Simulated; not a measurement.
**Run report: Al$_{16}$BiN$_{14}$, nudged elastic band (part 1 of 3)**

System: Al$_{16}$BiN$_{14}$ (defect cell, 31 atoms in the cell).
Method: DFT PBE, scalar-relativistic, plane waves, PAW, no spin polarisation.

The structure derives from a Materials Project entry. It belongs to a series of runs on one base structure; here: climbing-image band for the jump of Bi by 2.73 A.

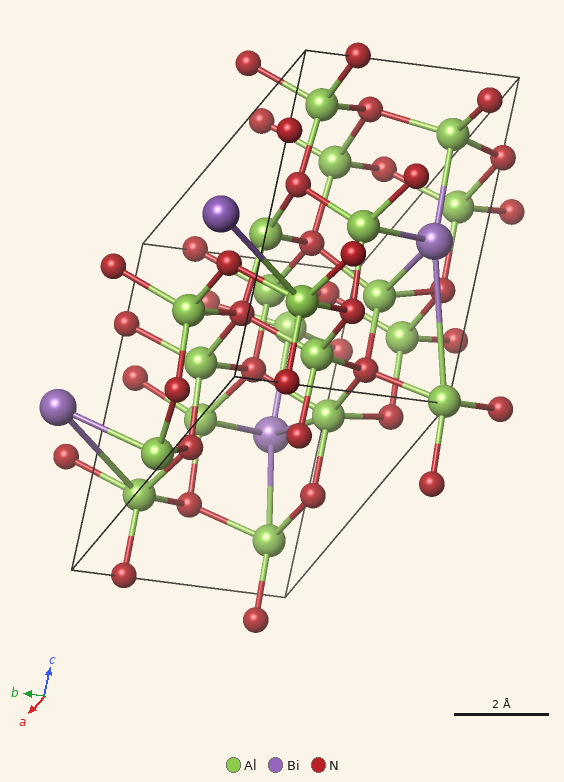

The starting structure (ball-and-stick view of the cell of the calculation, seen at an oblique angle; bonded neighbours outside the cell are drawn too). An atom can appear more than once, as a periodic image.

## Input file
```yaml
crystal:
  lattice:
    - [4.4031742003, -4.4031742003, -4.4031742003]
    - [-4.4031742003, -4.4031742003, 4.4031742003]
    - [-4.4031742003, 4.4031742003, -4.4031742003]
  atoms:
    - { symbol: Al, position: [0.3129356524, 0.24773724, 0.4957084545] }
    - { symbol: Al, position: [0.2556573426, 0.5056573426, 0.2608590544] }
    - { symbol: Al, position: [0.2335862556, 0.7440082403, -0.0068189039] }
    - { symbol: Al, position: [-0.0029022398, 0.2470977602, 0.8038296262] }
    - { symbol: Al, position: [0.2574077472, 0.0101904774, 0.7551438436] }
    - { symbol: Al, position: [-0.00226276, 0.5629356524, 0.4957084545] }
    - { symbol: Al, position: [-0.000564757, 0.7668050639, 0.2494020403] }
    - { symbol: Al, position: [0.7642799074, 0.2592476847, 0.0125659386] }
    - { symbol: Al, position: [1.0092476847, 1.0142799074, 1.0125659386] }
    - { symbol: Al, position: [0.7601904774, 0.5074077472, 0.7551438436] }
    - { symbol: Al, position: [0.7459111601, 0.7569784053, 0.5040974384] }
    - { symbol: Al, position: [0.5168050639, 0.249435243, 0.2494020403] }
    - { symbol: Al, position: [0.6612454637, -0.0887545363, 0.1633791018] }
    - { symbol: Al, position: [0.4940082403, 0.4835862556, -0.0068189039] }
    - { symbol: Al, position: [0.4835479446, 0.7335479446, 0.7466728112] }
    - { symbol: Al, position: [0.5069784053, -0.0040888399, 0.5040974384] }
    - { symbol: Bi, position: [-0.017152875, 0.232847125, 0.468960971] }
    - { symbol: "N", position: [0.0078974537, 0.5238754927, 0.2448304635] }
    - { symbol: "N", position: [-0.0055494461, 0.7595672564, 0.0009952551] }
    - { symbol: "N", position: [0.7426225375, 0.2530545303, 0.7572146316] }
    - { symbol: "N", position: [0.0030545303, -0.0073774625, 0.7572146316] }
    - { symbol: "N", position: [0.7441129956, 0.511374744, 0.503493645] }
    - { symbol: "N", position: [0.7368082952, 0.7253918472, 0.2432337172] }
    - { symbol: "N", position: [0.5095672564, 0.2444505539, 0.0009952551] }
    - { symbol: "N", position: [0.5138603022, 0.4987983955, 0.7558544153] }
    - { symbol: "N", position: [0.5031219773, 0.7531219773, 0.5128612233] }
    - { symbol: "N", position: [0.2738754927, 0.2578974537, 0.2448304635] }
    - { symbol: "N", position: [0.4753918472, -0.0131917048, 0.2432337172] }
    - { symbol: "N", position: [0.2561449054, 0.5061449054, 0.0119953336] }
    - { symbol: "N", position: [0.2487983955, 0.7638603022, 0.7558544153] }
    - { symbol: "N", position: [0.261374744, -0.0058870044, 0.503493645] }
basis:
  ecutwfc: 420
  xc_grid: 2
kpoints:
  mp_grid: { grid: [2, 2, 2], shift: [0.5, 0.5, 0.5] }
hamiltonian:
  xc: pbe
scf:
  occupations: { method: gaussian, width: 0.02 }
output:
  forces: true
neb:
  images: 5
  f_tol: 0.05
  max_iterations: 70
  order_check: false
  final_atoms:
    - { symbol: Al, position: [0.2469356701, 0.2520940893, 0.4876780659] }
    - { symbol: Al, position: [0.2448361719, 0.4948361719, 0.2390000246] }
    - { symbol: Al, position: [0.2526409632, 0.7416312622, -0.0042760441] }
    - { symbol: Al, position: [-0.0134339388, 0.2365660612, 0.7527791668] }
    - { symbol: Al, position: [0.2550264298, 0.0024418489, 0.7449073548] }
    - { symbol: Al, position: [0.0020940893, 0.4969356701, 0.4876780659] }
    - { symbol: Al, position: [-5.9861e-06, 0.7674745163, 0.250603109] }
    - { symbol: Al, position: [0.752164744, 0.3174653337, 0.004433859] }
    - { symbol: Al, position: [1.0674653337, 1.002164744, 1.004433859] }
    - { symbol: Al, position: [0.7524418489, 0.5050264298, 0.7449073548] }
    - { symbol: Al, position: [0.7509185839, 0.7403255969, 0.5069680765] }
    - { symbol: Al, position: [0.5174745163, 0.2499940139, 0.250603109] }
    - { symbol: Al, position: [0.7470095469, -0.0029904531, 0.3361271433] }
    - { symbol: Al, position: [0.4916312622, 0.5026409632, -0.0042760441] }
    - { symbol: Al, position: [0.4436042392, 0.6936042392, 0.6964011416] }
    - { symbol: Al, position: [0.4903255969, 0.0009185839, 0.5069680765] }
    - { symbol: Bi, position: [-0.235964852, 0.014035148, 0.0312056075] }
    - { symbol: "N", position: [0.0131625961, 0.5290770315, 0.255143578] }
    - { symbol: "N", position: [0.0079138039, 0.7407627143, -0.0033627384] }
    - { symbol: "N", position: [0.7429481494, 0.2580047118, 0.7442570743] }
    - { symbol: "N", position: [0.0080047118, -0.0070518506, 0.7442570743] }
    - { symbol: "N", position: [0.7587992882, 0.4932861013, 0.4990639637] }
    - { symbol: "N", position: [0.743396645, 0.7317676012, 0.2566862689] }
    - { symbol: "N", position: [0.4907627143, 0.2579138039, -0.0033627384] }
    - { symbol: "N", position: [0.4960277988, 0.4855486711, 0.7427518018] }
    - { symbol: "N", position: [0.4941285899, 0.7441285899, 0.4879630804] }
    - { symbol: "N", position: [0.2790770315, 0.2631625961, 0.255143578] }
    - { symbol: "N", position: [0.4817676012, -0.006603355, 0.2566862689] }
    - { symbol: "N", position: [0.2400120777, 0.4900120777, -0.0131849028] }
    - { symbol: "N", position: [0.2355486711, 0.7460277988, 0.7427518018] }
    - { symbol: "N", position: [0.2432861013, 0.0087992882, 0.4990639637] }
```

Launch command:
```bash
dft run input.yaml --threads 4 --pin off --max-ram 10240MiB --backend cpu --events-out ev --progress --plain --runs-dir out
```

## Output
```
Warning: neb: disabling space-group detection — the band's intermediate images generally break the endpoint symmetry, so no spatial operation reduces the k-mesh or symmetrises the density, except that a semilocal band can use its path's symmetry ahead of convergence; time reversal is kept, so that k and −k are solved as one point where they differ and the mesh holds both, and exact exchange and, on two spinor components, a DFT+U term hold to it where the run has them: on two components no moment then forms, and a state that bears one, which a typed moment (crystal.atoms[].spin; refused beside efield: under a hybrid functional) reaches, can lie lower, under hf by electronvolts; crystal.symmetry.detect: false (a key that needs symmetry detection or time reversal refuses this as the deck is read) with time_reversal: false beside it drops time reversal too
Engine: dft, x86_64-unknown-linux-gnu
Pseudopotentials: kind: paw
Pseudopotential: Al, paw, valence charge 3, recommended cutoff 420 eV (normal), Al.paw
Pseudopotential: Bi, paw, valence charge 15, recommended cutoff 420 eV (normal), Bi.paw
Pseudopotential: N, paw, valence charge 5, recommended cutoff 420 eV (normal), N.paw
Functional definition: PBE
  parameter kappa = 0.804
  parameter beta = 0.06672455060314922
  exchange = pbe_x(kappa = kappa, mu = beta*pi^2/3)
  correlation = pbe_c(beta = beta)
parallel-image band execution: 4 concurrent image workers
NEB image 0
Crystal: 31 atoms, lattice volume = 341.474 Å³
Basis set: ecut = 420 eV, 6699 PW (Γ), exchange–correlation on 108×108×108 points (8 copies of the dense FFT grid, shifted against one another)
Bands: 98, of which v1, the nominal top of the filled ones, is band 67 counted from 1 (66 counted from 0)
Symmetry: 1 space group operations
k-points: 4 of 8 (time reversal used)
Non-local potential: Al, projectors of the file, l = 0: 2, l = 1: 2, l = 2: 1
Non-local potential: Bi, projectors of the file, l = 0: 2, l = 1: 2, l = 2: 2, l = 3: 2
Non-local potential: N, projectors of the file, l = 0: 2, l = 1: 2, l = 2: 1
PAW form: soft (Blöchl's): semilocal exchange-correlation on the pseudo side does not see the compensation charge
PAW one-centre angular grid: Al, 110 points (default); XC on 64 Gauss nodes
PAW one-centre angular grid: Bi, 590 points (default); XC on 64 Gauss nodes
PAW one-centre angular grid: N, 110 points (default); XC on 64 Gauss nodes
Initial density: superposition of atomic densities (neutral atoms: chi_scale 0, normalization atom), corrected by the library's trained network
Initial wavefunctions: pseudopotential atomic-orbital guess
Functional: x = pbe(κ = 0.804, μ = 0.2195149727645171), c = pbe(β = 0.06672455060314922)
SCF iter   1: F=—  HF=-26401.381600 eV  |F-HF|=—  |Δ(HF+E_count)|=         —  Δρ=4.73e-3  dr2=1.12e-1  ethr=1.77e-3  ⟨swp⟩=6.2  Hψ=1766  notcnv=0  defer=55
preconditioner: auto → Resta (q_TF=auto, 2.332 Å⁻¹)  ε∞=3.9  [insulator: Δε(μ)=0.110 eV  Ē_g=13.574 eV  σ=0.020 eV  W_gap=1.00  n_scr=78 (ndim 8)  ℏωp=23.2 eV  f_vac=0.000  D(μ)=0.02/eV (n_scr^D=0)  ε∞_Penn≈3.9]
SCF iter   2: F=—  HF=-26401.356404 eV  |F-HF|=—  |Δ(HF+E_count)|=   2.52e-2  Δρ=2.46e-3  dr2=2.86e-2  ethr=8.44e-5  ⟨swp⟩=2.0  Hψ=478  notcnv=0  defer=102
SCF iter   3: F=—  HF=-26401.349890 eV  |F-HF|=—  |Δ(HF+E_count)|=   6.51e-3  Δρ=8.32e-4  dr2=2.55e-3  ethr=2.15e-5  ⟨swp⟩=2.0  Hψ=500  notcnv=0  defer=102
SCF iter   4: F=—  HF=-26401.349355 eV  |F-HF|=—  |Δ(HF+E_count)|=   5.34e-4  Δρ=2.17e-4  dr2=1.71e-4  ethr=1.91e-6  ⟨swp⟩=2.0  Hψ=532  notcnv=0  defer=102
SCF iter   5: F=—  HF=-26401.349368 eV  |F-HF|=—  |Δ(HF+E_count)|=   1.33e-5  Δρ=9.86e-5  dr2=3.58e-5  ethr=1.29e-7  ⟨swp⟩=2.0  Hψ=508  notcnv=0  defer=102
SCF iter   6: F=—  HF=-26401.349190 eV  |F-HF|=—  |Δ(HF+E_count)|=   1.78e-4  Δρ=2.52e-5  dr2=2.59e-6  ethr=2.69e-8  ⟨swp⟩=2.0  Hψ=525  notcnv=0  defer=102
SCF iter   7: F=—  HF=-26401.349190 eV  |F-HF|=—  |Δ(HF+E_count)|=   6.98e-8  Δρ=7.20e-6  dr2=1.74e-7  ethr=1.95e-9  ⟨swp⟩=2.0  Hψ=483  notcnv=0  defer=102
SCF iter   8: F=-26401.349190 eV  HF=-26401.349190 eV  |F-HF|=5.75e-9  |Δ(HF+E_count)|=   6.31e-8  Δρ=2.24e-6  dr2=1.93e-8  ethr=7.52e-11  ⟨swp⟩=4.0  Hψ=1204  notcnv=0
SCF 1 converged in 8 iterations: F = -26401.349190 eV  dr2 = 1.93e-8
  greatest PAW one-centre occupation: 0.985 electrons in one spin orbital (limit 2), on the Bi atom at site 16 (counted from 0), in its partial waves of l = 2
NSCF: frozen V_eff on 4 k-points
NEB image 6
SCF iter   1: F=—  HF=-26401.381074 eV  |F-HF|=—  |Δ(HF+E_count)|=         —  Δρ=4.71e-3  dr2=1.11e-1  ethr=1.77e-3  ⟨swp⟩=6.0  Hψ=1766  notcnv=0  defer=55
SCF iter   2: F=—  HF=-26401.356186 eV  |F-HF|=—  |Δ(HF+E_count)|=   2.49e-2  Δρ=2.46e-3  dr2=2.83e-2  ethr=8.33e-5  ⟨swp⟩=2.0  Hψ=478  notcnv=0  defer=102
SCF iter   3: F=—  HF=-26401.349757 eV  |F-HF|=—  |Δ(HF+E_count)|=   6.43e-3  Δρ=8.29e-4  dr2=2.52e-3  ethr=2.13e-5  ⟨swp⟩=2.0  Hψ=500  notcnv=0  defer=102
SCF iter   4: F=—  HF=-26401.349241 eV  |F-HF|=—  |Δ(HF+E_count)|=   5.16e-4  Δρ=2.15e-4  dr2=1.69e-4  ethr=1.89e-6  ⟨swp⟩=2.0  Hψ=532  notcnv=0  defer=102
SCF iter   5: F=—  HF=-26401.349256 eV  |F-HF|=—  |Δ(HF+E_count)|=   1.50e-5  Δρ=9.82e-5  dr2=3.55e-5  ethr=1.27e-7  ⟨swp⟩=2.0  Hψ=508  notcnv=0  defer=102
SCF iter   6: F=—  HF=-26401.349072 eV  |F-HF|=—  |Δ(HF+E_count)|=   1.84e-4  Δρ=2.52e-5  dr2=2.58e-6  ethr=2.67e-8  ⟨swp⟩=2.0  Hψ=525  notcnv=0  defer=102
SCF iter   7: F=—  HF=-26401.349072 eV  |F-HF|=—  |Δ(HF+E_count)|=   7.57e-8  Δρ=7.18e-6  dr2=1.72e-7  ethr=1.94e-9  ⟨swp⟩=2.0  Hψ=483  notcnv=0  defer=102
SCF iter   8: F=-26401.349072 eV  HF=-26401.349072 eV  |F-HF|=5.98e-9  |Δ(HF+E_count)|=   6.34e-8  Δρ=2.25e-6  dr2=1.95e-8  ethr=7.52e-11  ⟨swp⟩=4.0  Hψ=1204  notcnv=0
SCF 2 converged in 8 iterations: F = -26401.349072 eV  dr2 = 1.95e-8
[... from here on the iterations of each SCF are left out, up to the last one ...]
NSCF: frozen V_eff on 4 k-points
NEB end point (image 0): max|allowed force component| = 1.612e-2 eV/Å (the criterion of neb.relax_end_points is 1.000e-2)
NEB end point (image 6): max|allowed force component| = 1.897e-2 eV/Å (the criterion of neb.relax_end_points is 1.000e-2)
NEB image 1
preconditioner: auto → Resta (q_TF=auto, 2.332 Å⁻¹)  ε∞=4.2  [insulator: Δε(μ)=0.139 eV  Ē_g=12.547 eV  σ=0.020 eV  W_gap=1.00  n_scr=78 (ndim 8)  ℏωp=22.3 eV  f_vac=0.000  D(μ)=0.00/eV (n_scr^D=0)  ε∞_Penn≈4.2]
SCF 3 converged in 8 iterations: F = -26398.132684 eV  dr2 = 3.05e-8
NEB image 2
preconditioner: auto → Resta (q_TF=auto, 2.332 Å⁻¹)  ε∞=4.2  [insulator: Δε(μ)=0.136 eV  Ē_g=12.537 eV  σ=0.020 eV  W_gap=1.00  n_scr=78 (ndim 8)  ℏωp=22.3 eV  f_vac=0.000  D(μ)=0.00/eV (n_scr^D=0)  ε∞_Penn≈4.2]
SCF 4 converged in 8 iterations: F = -26387.072197 eV  dr2 = 8.12e-8
NEB image 3
preconditioner: auto → Resta (q_TF=auto, 2.332 Å⁻¹)  ε∞=4.2  [insulator: Δε(μ)=0.142 eV  Ē_g=12.525 eV  σ=0.020 eV  W_gap=1.00  n_scr=78 (ndim 8)  ℏωp=22.3 eV  f_vac=0.000  D(μ)=0.00/eV (n_scr^D=0)  ε∞_Penn≈4.2]
SCF 5 converged in 8 iterations: F = -26378.389152 eV  dr2 = 6.70e-8
NEB image 4
SCF 6 converged in 8 iterations: F = -26387.085000 eV  dr2 = 8.13e-8
NEB image 5
SCF 7 converged in 8 iterations: F = -26398.141114 eV  dr2 = 2.99e-8
NEB iter   1: max|band force component| = 7.619e1 eV/Å  barrier→ = 22.9600 eV  barrier← = 22.9599 eV  Δτ_max = 0.2000 Å  (56 SCF iters)
NEB image 1
Initial density: handed on by an earlier stage of this run
Initial wavefunctions: those handed on with the density
preconditioner: auto → Resta (q_TF=auto, 2.332 Å⁻¹)  ε∞=3.9  [insulator: Δε(μ)=0.134 eV  Ē_g=13.662 eV  σ=0.020 eV  W_gap=1.00  n_scr=78 (ndim 8)  ℏωp=23.2 eV  f_vac=0.000  D(μ)=0.00/eV (n_scr^D=0)  ε∞_Penn≈3.9]
SCF 8 converged in 8 iterations: F = -26399.987629 eV  dr2 = 4.85e-8
NEB image 2
preconditioner: auto → Resta (q_TF=auto, 2.332 Å⁻¹)  ε∞=4.2  [insulator: Δε(μ)=0.124 eV  Ē_g=12.506 eV  σ=0.020 eV  W_gap=1.00  n_scr=78 (ndim 8)  ℏωp=22.3 eV  f_vac=0.000  D(μ)=0.00/eV (n_scr^D=0)  ε∞_Penn≈4.2]
SCF 9 converged in 8 iterations: F = -26395.190477 eV  dr2 = 6.85e-8
NEB image 3
preconditioner: auto → Resta (q_TF=auto, 2.332 Å⁻¹)  ε∞=4.2  [insulator: Δε(μ)=0.096 eV  Ē_g=12.479 eV  σ=0.020 eV  W_gap=1.00  n_scr=78 (ndim 8)  ℏωp=22.3 eV  f_vac=0.000  D(μ)=0.12/eV (n_scr^D=0)  ε∞_Penn≈4.2]
SCF 10 converged in 8 iterations: F = -26391.401958 eV  dr2 = 3.73e-8
NEB image 4
preconditioner: auto → Resta (q_TF=auto, 2.332 Å⁻¹)  ε∞=4.2  [insulator: Δε(μ)=0.125 eV  Ē_g=12.506 eV  σ=0.020 eV  W_gap=1.00  n_scr=78 (ndim 8)  ℏωp=22.3 eV  f_vac=0.000  D(μ)=0.00/eV (n_scr^D=0)  ε∞_Penn≈4.2]
SCF 11 converged in 8 iterations: F = -26395.255220 eV  dr2 = 6.97e-8
NEB image 5
preconditioner: auto → Resta (q_TF=auto, 2.332 Å⁻¹)  ε∞=3.9  [insulator: Δε(μ)=0.135 eV  Ē_g=13.663 eV  σ=0.020 eV  W_gap=1.00  n_scr=78 (ndim 8)  ℏωp=23.2 eV  f_vac=0.000  D(μ)=0.00/eV (n_scr^D=0)  ε∞_Penn≈3.9]
SCF 12 converged in 8 iterations: F = -26400.001793 eV  dr2 = 4.90e-8
NEB iter   2: max|band force component| = 3.409e1 eV/Å  barrier→ = 9.9472 eV  barrier← = 9.9471 eV  Δτ_max = 0.2000 Å  (40 SCF iters)
[... from here on the SCF iterations and repeated set-up lines of each step are left out, up to the last step ...]
NEB image 1
SCF 13 converged in 8 iterations: F = -26400.816094 eV  dr2 = 1.04e-8
NEB image 2
SCF 14 converged in 8 iterations: F = -26398.490676 eV  dr2 = 4.23e-8
NEB image 3
SCF 15 converged in 8 iterations: F = -26396.238144 eV  dr2 = 1.44e-8
NEB image 4
SCF 16 converged in 8 iterations: F = -26398.495331 eV  dr2 = 4.34e-8
NEB image 5
SCF 17 converged in 8 iterations: F = -26400.811612 eV  dr2 = 1.04e-8
NEB iter   3: max|band force component| = 1.694e1 eV/Å  barrier→ = 5.1110 eV  barrier← = 5.1109 eV  Δτ_max = 0.1797 Å  (40 SCF iters)
NEB image 1
SCF 18 converged in 8 iterations: F = -26401.014028 eV  dr2 = 8.95e-9
NEB image 2
SCF 19 converged in 8 iterations: F = -26399.698846 eV  dr2 = 1.51e-8
NEB image 3
SCF 20 converged in 8 iterations: F = -26398.475395 eV  dr2 = 2.01e-8
NEB image 4
SCF 21 converged in 8 iterations: F = -26399.694822 eV  dr2 = 1.51e-8
NEB image 5
SCF 22 converged in 8 iterations: F = -26401.007599 eV  dr2 = 9.16e-9
NEB iter   4: max|band force component| = 7.069e0 eV/Å  barrier→ = 2.8738 eV  barrier← = 2.8737 eV  Δτ_max = 0.1946 Å  (40 SCF iters)
NEB image 1
SCF 23 converged in 7 iterations: F = -26401.027912 eV  dr2 = 3.90e-8
NEB image 2
SCF 24 converged in 8 iterations: F = -26400.079562 eV  dr2 = 1.65e-8
NEB image 3
SCF 25 converged in 8 iterations: F = -26399.216778 eV  dr2 = 1.58e-8
NEB image 4
SCF 26 converged in 8 iterations: F = -26400.068774 eV  dr2 = 1.70e-8
NEB image 5
SCF 27 converged in 7 iterations: F = -26401.020874 eV  dr2 = 3.92e-8
NEB iter   5: max|band force component| = 2.863e0 eV/Å  barrier→ = 2.1324 eV  barrier← = 2.1323 eV  Δτ_max = 0.1740 Å  (38 SCF iters)
NEB image 1
SCF 28 converged in 7 iterations: F = -26401.006427 eV  dr2 = 6.15e-8
NEB image 2
SCF 29 converged in 8 iterations: F = -26400.175558 eV  dr2 = 3.35e-8
NEB image 3
SCF 30 converged in 8 iterations: F = -26399.516071 eV  dr2 = 2.36e-8
NEB image 4
SCF 31 converged in 8 iterations: F = -26400.166846 eV  dr2 = 3.35e-8
NEB image 5
SCF 32 converged in 7 iterations: F = -26400.999715 eV  dr2 = 6.22e-8
NEB iter   6: max|band force component| = 9.988e-1 eV/Å  barrier→ = 1.8331 eV  barrier← = 1.8330 eV  Δτ_max = 0.2000 Å  (38 SCF iters)
NEB image 1
SCF 33 converged in 7 iterations: F = -26400.936650 eV  dr2 = 5.91e-8
NEB image 2
SCF 34 converged in 8 iterations: F = -26400.139118 eV  dr2 = 4.80e-8
NEB image 3
SCF 35 converged in 8 iterations: F = -26399.541479 eV  dr2 = 1.29e-8
NEB image 4
SCF 36 converged in 8 iterations: F = -26400.134281 eV  dr2 = 4.63e-8
NEB image 5
SCF 37 converged in 7 iterations: F = -26400.929169 eV  dr2 = 5.93e-8
NEB iter   7: max|band force component| = 1.447e0 eV/Å  barrier→ = 1.8077 eV  barrier← = 1.8076 eV  Δτ_max = 0.1003 Å  (38 SCF iters)
NEB image 1
SCF 38 converged in 7 iterations: F = -26400.911579 eV  dr2 = 4.53e-8
NEB image 2
SCF 39 converged in 8 iterations: F = -26400.308936 eV  dr2 = 7.88e-9
NEB image 3
SCF 40 converged in 8 iterations: F = -26399.759144 eV  dr2 = 2.17e-8
NEB image 4
SCF 41 converged in 8 iterations: F = -26400.304227 eV  dr2 = 7.93e-9
NEB image 5
SCF 42 converged in 7 iterations: F = -26400.904018 eV  dr2 = 4.79e-8
```

Time and hardware: a run of the PBE path search behind this (31 atoms in its input) took 5.7 min of wall time on 4 threads of Arm Neoverse V2, with a peak memory of 1.8 GiB. The host was shared, and the program was a development build.
